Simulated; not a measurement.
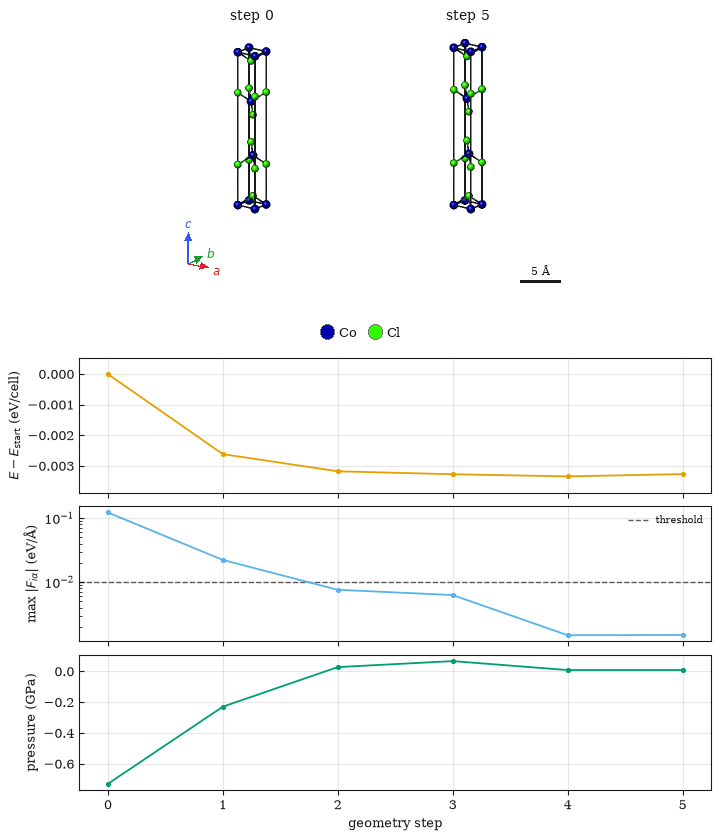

First and last geometry of a relaxation of crystalline CoCl2 (a generated structure, set up in R-3m), with the history of the run. Style: ball-and-stick. Shown: the conventional cell (3 times the calculation's cell), slightly off an axis. Lengths and directions refer to the drawn axes.

Case: Mg → Co on all its sites, cell and atoms relaxed.

These are results of an electronic-structure code, DFT PBE, scalar-relativistic, plane waves, PAW, not measurements.

The input:
```yaml
crystal:
  lattice:
    - [1.7849625936, 1.0305486339, 6.4775812251]
    - [-1.7849625936, 1.0305486339, 6.4775812251]
    - [0.0, -2.0610972679, 6.4775812251]
  atoms:
    - { symbol: Co, position: [0.0, 0.0, 0.0], spin: 2.77 }
    - { symbol: Cl, position: [0.2647560074, 0.2647560074, 0.2647560074], spin: 0.19 }
    - { symbol: Cl, position: [0.7352439926, 0.7352439926, 0.7352439926], spin: 0.19 }
basis:
  ecutwfc: 420
kpoints:
  mp_grid: { grid: [12, 12, 12] }
hamiltonian:
  xc: pbe
scf:
  occupations: { method: gaussian, width: 0.02 }
output:
  forces: true
  stress: true
  eigenvalues: true
  populations: true
magnetization:
  spin_polarized: true
relax:
  adjacent_minimum: "off"
  f_tol: 0.01
  max_steps: 60
  cell: { stress_tol: 0.1 }
```

Launched with:
```bash
dft run input.yaml --threads 1 --pin off --max-ram 1331MiB --backend cpu --events-out ev --progress --plain --runs-dir out
```

Q: Did the run converge, and what did it change?

A: The run was cut off at its time limit before it had confirmed the relaxation, so the last structure need not be the relaxed one. The largest moves relative to the cell, 0.048 Å, are those of Cl2 and Cl3. Cl3 goes along −c. Co stays in place. The drawn cell changes as follows: a = b 3.570 → 3.552 Å (−0.5 %), c 19.433 → 20.000 Å (+2.9 %); the volume changes by +1.9 %. Among the contacts that change: Co1–Cl2 2.454 → 2.441 Å. The space group stays R-3m (No. 166). After 5 geometry steps the energy has fallen by 3.3 meV per cell of the calculation. Largest force component: 0.12 eV/Å at the start, 0.0015 eV/Å at the end. The pressure goes from −0.73 to 0.01 GPa.

The PBE cell relaxation behind this (3 atoms in its input) was stopped at its time limit after 5 min of wall time on one thread (processor not recorded). The program was a development build.
